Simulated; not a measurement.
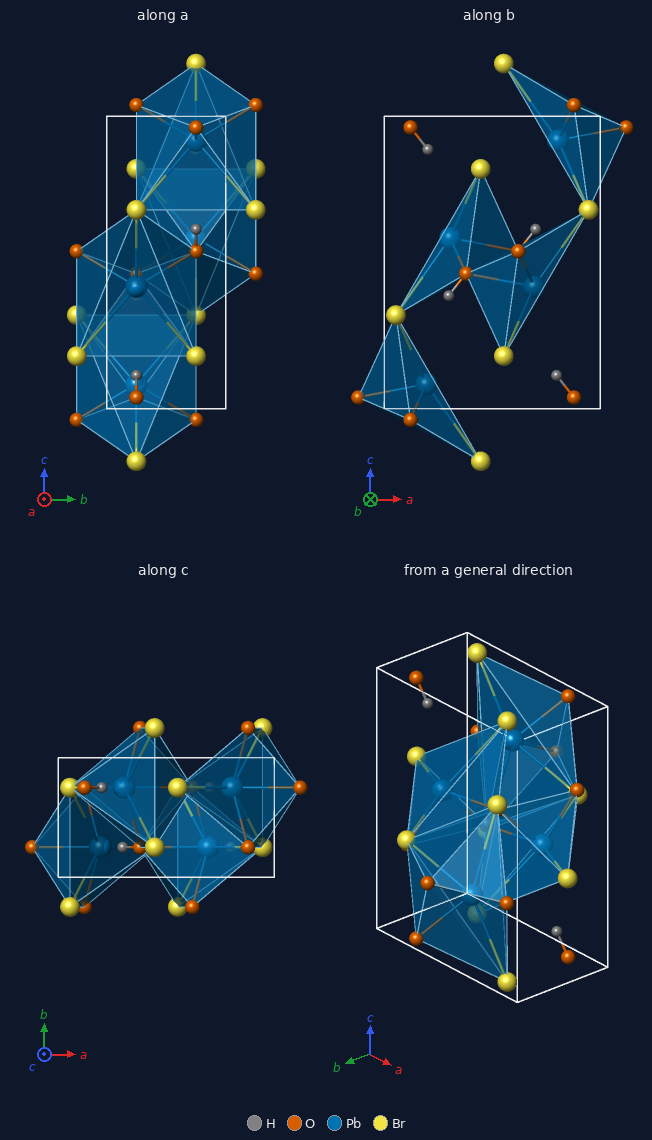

An orthographic polyhedral view of the structure, along the a axis, along the b axis, along the c axis and from a general direction. The parallelepiped is the conventional unit cell. Some atoms of the next cells are drawn as well.

The box has a = 7.484 Å, b = 4.140 Å, c = 10.148 Å, α = 90.00°, β = 90.00°, γ = 90.00°.

Contacts drawn as bonds: Br–Pb up to 3.46 Å, H–O up to 1.27 Å, O–Pb up to 2.76 Å (cut-off distances).

The composition is HPbBrO.

> What space-group symmetry does the structure have?

Pnma (No. 62), with H on 4c, O on 4c, Pb on 4c and Br on 4c.

> What is Pb bonded to?

Three O and three Br (about 2.4 to 2.5 Å to O, 3.3 Å to Br).

> What extended units do the bonds make?

The bonds build a three-dimensional framework.

About the cell: it is a structure as deposited in the Crystallography Open Database, scaled to 103.9 % of the listed volume, and it is unrelaxed. An electronic-structure calculation with the program was run on it.

Run time: the run behind this (16 atoms in its input) took 2.9 min of wall time on one thread (processor not recorded). The program was a development build.
